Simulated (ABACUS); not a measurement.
# Run report: Si, single-point calculation at one volume of an equation of state (part 1 of 2)

System: Si (2 atoms in the cell).
Method: Kohn-Sham DFT of a periodic cell, PBE, SG15 ONCV 1.2 PBE, no spin polarisation (ABACUS 3.10.1).

The structure derives from a Materials Project entry. It belongs to a series of runs on one base structure; here: volume scaled by 1.02.

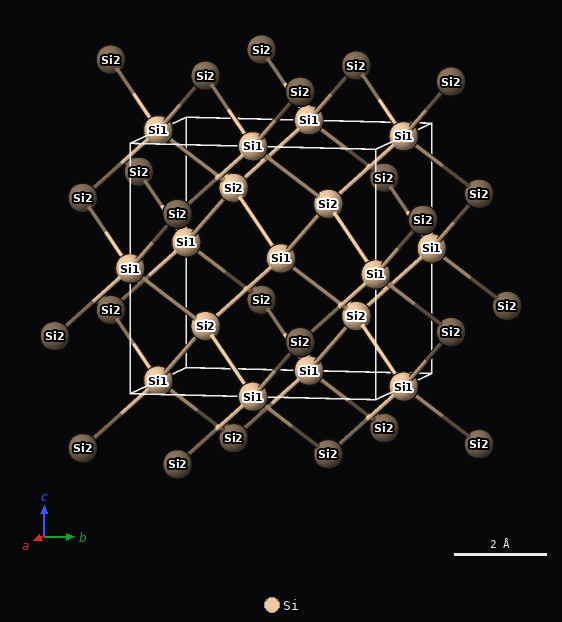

**Figure 1.** The structure (ball-and-stick view of the cell 4 times as large as that of the calculation, set on its symmetry axes, seen slightly off an axis; neighbours outside the cell are drawn fainter; atoms are numbered from 1 in the order of the input).

## Summary

| quantity | value |
| --- | --- |
| outcome | converged |
| space group (tolerance 0.01 Å) | Fd-3m (227) |
| electrons treated | 8 |
| free energy | −212.8080 eV |
| Fermi energy | 7.051 eV |
| gap on the k-point mesh | 1.99 eV |
| pressure | 7.90 GPa |
| largest force (length of the vector) | under 0.001 eV/Å |
| hardware | 4 threads of AMD EPYC 7571, 12 GiB of memory available, shared host |

## Notes

Settings noted for this run: volume scaled by 1.02. The settings depart from the standard set-up of this series, which can bear on the numbers. Points of doubt noted for this run: home made orbitals.

## Input
```
INPUT_PARAMETERS
suffix              Si
calculation         scf
basis_type          lcao
pseudo_dir          ./
orbital_dir         ./
symmetry            1
dft_functional      pbe
ecutwfc             100
pseudo_rcut         7
nspin               1
nbands              8
ks_solver           genelpa
smearing_method     fd
smearing_sigma      0.00367493
scf_thr             1e-07
scf_nmax            100
mixing_type         broyden
mixing_beta         0.7
cal_force           1
cal_stress          1
out_mul             1
```

## File STRU
```
ATOMIC_SPECIES
Si 28.0850 Si_ONCV_PBE-1.2.upf

NUMERICAL_ORBITAL
Si_confined-atom_7au_1s1p.orb

LATTICE_CONSTANT
1.8897261246

LATTICE_VECTORS
0.0000000000 2.7398772164 2.7398772164
2.7398772164 0.0000000000 2.7398772164
2.7398772164 2.7398772164 0.0000000000

ATOMIC_POSITIONS
Cartesian

Si
0.0
2
2.7398772164 2.7398772164 2.7398772164 1 1 1
4.1098158246 4.1098158246 4.1098158246 1 1 1
```

## File KPT
```
K_POINTS
0
Gamma
7 7 7 0 0 0
```

Run as:
```bash
OMP_NUM_THREADS=1 mpirun -np 4 abacus > log
```

## The program's output
```
ABACUS v3.10.1

               Atomic-orbital Based Ab-initio Computation at UStc

 ------------------------------------------------------------------------------------

 READING GENERAL INFORMATION
                           global_out_dir = OUT.Si/
                           global_in_card = INPUT
                               pseudo_dir = ./
                              orbital_dir = ./
                                    DSIZE = 4
                                    GSIZE = 1

 READING UNITCELL INFORMATION
                                    ntype = 1
                  lattice constant (Bohr) = 1.88973
              lattice constant (Angstrom) = 1

 READING ATOM TYPE 1
                               atom label = Si
                      L=0, number of zeta = 1
                      L=1, number of zeta = 1
             number of atom for this type = 2

                        TOTAL ATOM NUMBER = 2
CARTESIAN COORDINATES ( UNIT =       1.889726124600 Bohr ).
    atom                   x                   y                   z     mag                  vx                  vy                  vz
tauc_Si1            2.7398772164        2.7398772164        2.7398772164  0.0000        0.0000000000        0.0000000000        0.0000000000
tauc_Si2            4.1098158246        4.1098158246        4.1098158246  0.0000        0.0000000000        0.0000000000        0.0000000000

                          Volume (Bohr^3) = 277.6
                             Volume (A^3) = 41.1361

 Lattice vectors: (Cartesian coordinate: in unit of a_0)
                   +0            +2.73988            +2.73988
             +2.73988                  +0            +2.73988
             +2.73988            +2.73988                  +0
 Reciprocal vectors: (Cartesian coordinate: in unit of 2 pi/a_0)
             -0.18249            +0.18249            +0.18249
             +0.18249            -0.18249            +0.18249
             +0.18249            +0.18249            -0.18249
 The esolver type has been set to : ksdft_lcao

                PAO radial cut off (Bohr) = 7

 Read in pseudopotential file is Si_ONCV_PBE-1.2.upf
                     pseudopotential type = NC
          exchange-correlation functional = PBE
                 nonlocal core correction = 0
                        valence electrons = 4
                                     lmax = 1
                           number of zeta = 0
                     number of projectors = 4
                           L of projector = 0
                           L of projector = 0
                           L of projector = 1
                           L of projector = 1
     initial pseudo atomic orbital number = 0

 SETUP THE ELECTRONS NUMBER
            electron number of element Si = 4
      total electron number of element Si = 8
            AUTOSET number of electrons:  = 8
                           occupied bands = 4
                                   NLOCAL = 8
                                   NBANDS = 8
                                   NBANDS = 8
                                   NLOCAL = 8

 SETUP THE PLANE WAVE BASIS
 energy cutoff for charge/potential (unit:Ry) = 400
            fft grid for charge/potential = [ 48, 48, 48 ]
                        fft grid division = [ 4, 4, 4 ]
        big fft grid for charge/potential = [ 12, 12, 12 ]
                                     nbxx = 432
                                     nrxx = 27648

 SETUP PLANE WAVES FOR CHARGE/POTENTIAL
                    number of plane waves = 37461
                         number of sticks = 1483

 PARALLEL PW FOR CHARGE/POTENTIAL
     PROC   COLUMNS(POT)             PW
        1            370           9363
        2            371           9366
        3            371           9366
        4            371           9366
 --------------- sum -------------------
        4           1483          37461
                            number of |g| = 363
                                  max |g| = 36.0667
                                  min |g| = 0

----------- Double Check Mixing Parameters Begin ------------
mixing_type: broyden
mixing_beta: 0.7
mixing_gg0: 1
mixing_gg0_min: 0.1
mixing_ndim: 8
----------- Double Check Mixing Parameters End ------------

 LATTICE VECTORS: (CARTESIAN COORDINATE: IN UNIT OF A0)
                   +0            +2.73988            +2.73988
             +2.73988                  +0            +2.73988
             +2.73988            +2.73988                  +0
                       right hand lattice = 1
                                   NORM_A = 3.87477
                                   NORM_B = 3.87477
                                   NORM_C = 3.87477
                           ALPHA (DEGREE) = 60
                           BETA  (DEGREE) = 60
                           GAMMA (DEGREE) = 60

 The lattice vectors have been changed (STRU_SIMPLE.cif)

(for optimal symmetric configuration:)
                             BRAVAIS TYPE = 3
                     BRAVAIS LATTICE NAME = 03. Cubic F (face-centered)
                                    ibrav = 3
                                    IBRAV = 3
                                  BRAVAIS = FACE CENTERED CUBIC
                       LATTICE CONSTANT A = 5.47975
Original cell was already a primitive cell.
                        ROTATION MATRICES = 48
              PURE POINT GROUP OPERATIONS = 24
                   SPACE GROUP OPERATIONS = 48
                                       C2 = 3
                                       C3 = 8
                                       C4 = 0
                                       C6 = 0
                                       S1 = 6
                                       S3 = 0
                                       S4 = 6
                                       S6 = 0
                              POINT GROUP = T_d
               POINT GROUP IN SPACE GROUP = O_h

 SETUP K-POINTS
                                    nspin = 1
                   Input type of k points = Monkhorst-Pack(Gamma)
                                   nkstot = 343
                       right hand lattice = 1
(for reciprocal lattice: )
                             BRAVAIS TYPE = 2
                     BRAVAIS LATTICE NAME = 02. Cubic I (body-centered)
                                    ibrav = 2
                       right hand lattice = 1
(for k-lattice: )
                             BRAVAIS TYPE = 2
                     BRAVAIS LATTICE NAME = 02. Cubic I (body-centered)
                                    ibrav = 2
                       right hand lattice = 1
                        ROTATION MATRICES = 48
                               nkstot_ibz = 20
K-POINTS REDUCTION ACCORDING TO SYMMETRY
     IBZ    DIRECT_X    DIRECT_Y    DIRECT_Z  WEIGHT  ibz2bz
       1  0.00000000  0.00000000  0.00000000  0.0029       0
       2  0.14285714  0.14285714  0.14285714  0.0233       1
       3  0.28571429  0.28571429  0.28571429  0.0233       2
       4  0.42857143  0.42857143  0.42857143  0.0233       3
       5  0.14285714  0.14285714  0.00000000  0.0175       8
       6  0.28571429  0.14285714  0.28571429  0.0700       9
       7  0.42857143  0.28571429  0.42857143  0.0700      10
       8 -0.42857143  0.42857143  0.42857143  0.0700      11
       9  0.42857143  0.28571429  0.28571429  0.0700      12
      10  0.28571429  0.14285714  0.14285714  0.0350      13
      11  0.28571429  0.28571429  0.00000000  0.0175      16
      12  0.42857143  0.42857143  0.14285714  0.0700      17
      13 -0.28571429  0.42857143  0.42857143  0.0700      18
      14 -0.42857143  0.28571429  0.28571429  0.0350      19
      15  0.42857143  0.42857143  0.00000000  0.0175      24
      16 -0.14285714  0.42857143  0.42857143  0.0350      25
      17  0.42857143  0.28571429  0.14285714  0.0700      66
      18 -0.42857143  0.42857143  0.28571429  0.1399      67
      19 -0.42857143  0.42857143  0.14285714  0.0700      74
      20 -0.28571429  0.42857143  0.28571429  0.0700      75

                               nkstot now = 20
[... K-POINTS DIRECT COORDINATES: 20 rows ...]

           k-point number in this process = 20
       minimum distributed K point number = 20
[... stars of the k points ...]

[... K-POINTS CARTESIAN COORDINATES: 20 rows ...]

[... K-POINTS DIRECT COORDINATES: 20 rows ...]

 SETUP PLANE WAVES FOR WAVE FUNCTIONS
     energy cutoff for wavefunc (unit:Ry) = 100
              fft grid for wave functions = [ 48, 48, 48 ]
                    number of plane waves = 5985
                         number of sticks = 433

 PARALLEL PW FOR WAVE FUNCTIONS
     PROC   COLUMNS(POT)             PW
        1            109           1498
        2            108           1495
        3            108           1497
        4            108           1495
 --------------- sum -------------------
        4            433           5985

 SET NONLOCAL PSEUDOPOTENTIAL PROJECTORS
 max number of nonlocal projetors among all species is 4

 -------------------------------------------
 SELF-CONSISTENT
 -------------------------------------------

 SETUP SEARCHING RADIUS FOR PROGRAM TO SEARCH ADJACENT ATOMS
                  longest orb rcut (Bohr) = 7
   longest nonlocal projector rcut (Bohr) = 3.64
                     search radius (Bohr) = 21.3
              searching radius is (Bohr)) = 21.3
         searching radius unit is (Bohr)) = 1.89
                         PeriodicBoundary = 1
                        Radius(unit:lat0) = 11.3
                                   glayer = [ 5, 5, 5 ]
                             glayer_minus = [ 4, 4, 4 ]

Find the coordinate range of the input atom(unit:lat0).
                                  min_tau = [ -19.2, -19.2, -19.2 ]
                                  max_tau = [ 26, 26, 26 ]
                                BoxNumber = [ 9, 9, 9 ]

 SETUP EXTENDED REAL SPACE GRID FOR GRID INTEGRATION
                          real space grid = [ 48, 48, 48 ]
                 big cell numbers in grid = [ 12, 12, 12 ]
             meshcell numbers in big cell = [ 4, 4, 4 ]
                        extended fft grid = [ 15, 15, 15 ]
                dimension of extened grid = [ 43, 43, 43 ]
                            UnitCellTotal = 125
              Atom number in sub-FFT-grid = 2
    Local orbitals number in sub-FFT-grid = 8
                                ParaV.nnr = 1320
                                 init_chg = atomic

 LCAO ALGORITHM --------------- ION=   1  ELEC=   1--------------------------------

 Density error is 0.0731993078174
----------------------------------------------------------
     Energy           Rydberg                 eV
----------------------------------------------------------
 E_KohnSham     -15.6409537522       -212.8060931840
 E_Harris       -15.6209595447       -212.5340580353
 E_Fermi        0.5136290601         6.9882818760
```
